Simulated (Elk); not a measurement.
Here is a crystal structure:

```cif
data_structure
_symmetry_space_group_name_H-M 'P 1'
_symmetry_Int_Tables_number 1
_cell_length_a 6.3760
_cell_length_b 6.3760
_cell_length_c 6.3760
_cell_angle_alpha 90.000
_cell_angle_beta 90.000
_cell_angle_gamma 90.000
_cell_volume 259.21
loop_
_atom_site_label
_atom_site_type_symbol
_atom_site_fract_x
_atom_site_fract_y
_atom_site_fract_z
_atom_site_occupancy
Cs1 Cs 0.00000 0.00000 0.00000 1
H1 H 0.50000 0.00000 0.00000 1
Cs2 Cs 0.00000 0.50000 0.50000 1
H2 H 0.50000 0.50000 0.50000 1
Cs3 Cs 0.50000 0.00000 0.50000 1
H3 H 0.00000 0.00000 0.50000 1
Cs4 Cs 0.50000 0.50000 0.00000 1
H4 H 0.00000 0.50000 0.00000 1
```

> Work out the structure from the coordinates.

The structure is one of CsH. It belongs to space group Fm-3m (No. 225) and has a face-centred cubic lattice. The structure is of the kind named rock salt (NaCl type). The cell has 8 atoms, namely 4 Cs, 4 H. Cs is linked to six H in an octahedral arrangement at 3.19 Å. The coordination shell of H holds six Cs in an octahedral arrangement at 3.19 Å. The bonds build a three-dimensional framework.

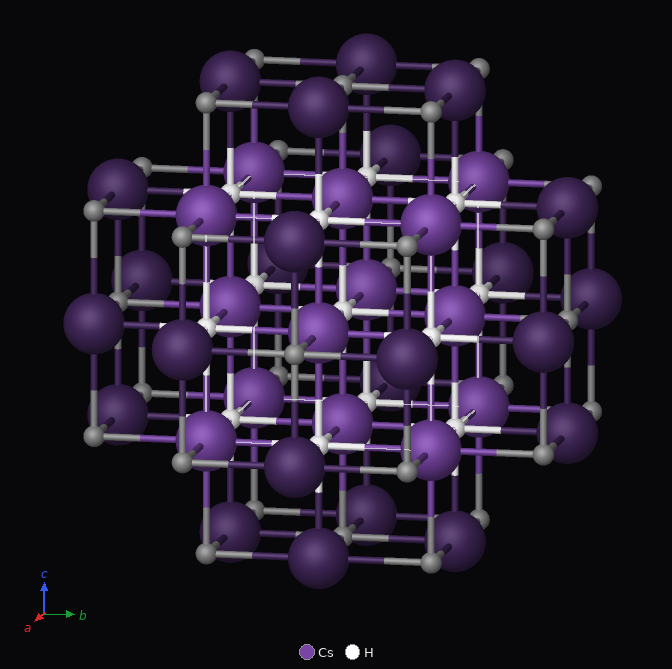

The image is a ball-and-stick drawing of a crystal, viewed slightly off an axis. The conventional unit cell is outlined; an atom on or near a face, edge or corner is repeated at each equivalent position. Atoms outside the box are added where they are bonded to one inside, in fainter colours. Colours: caesium purple, hydrogen white.

The structure comes from a structure as deposited in the Crystallography Open Database. Earlier steps of the study may have refined or changed the cell and positions. It was run through Elk as a DFT input.

Timing: the Elk run behind this (2 atoms in its input) took 53 s of wall time on one thread (processor not recorded).
